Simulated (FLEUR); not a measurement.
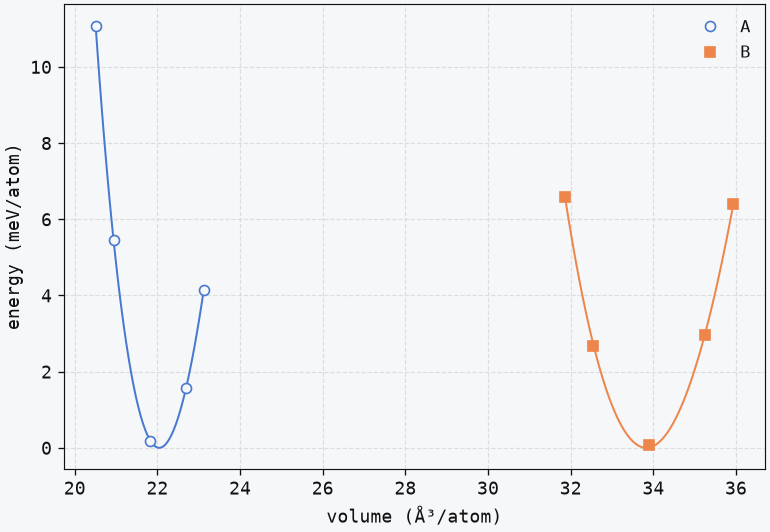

The figure compares two calculations of the energy against volume, each curve from its own zero. The first is for NaI, space group Fm-3m (No. 225).

The cell holds 2 atoms.

Method: all-electron LAPW DFT, no spin polarisation; energies at scaled volumes of the given cell, shape and fractions fixed, counted from the fit's minimum, third-order Birch-Murnaghan fit (FLEUR MaX-R8.1 (later development tree)). Level: r2SCAN.

- k mesh: 7×7×7
- occupations: Fermi–Dirac
- smearing width: 0.05 eV
- potentials: all electron
- program settings: basis FLAPW, kmax 4.1 1/bohr

In the second, I is replaced by Cl on all its sites, which gives NaCl in the same structure. The second calculation uses k mesh 8×8×8.

### Which of A and B is the second calculation, and what did the change do?

A. The equilibrium volume falls from 33.83 to 22.04 Å³/atom (−35 %) and the bulk modulus rises from 17.0 to 28.1 GPa (+65 %).

V0 and the bulk modulus come from third-order Birch–Murnaghan fits.
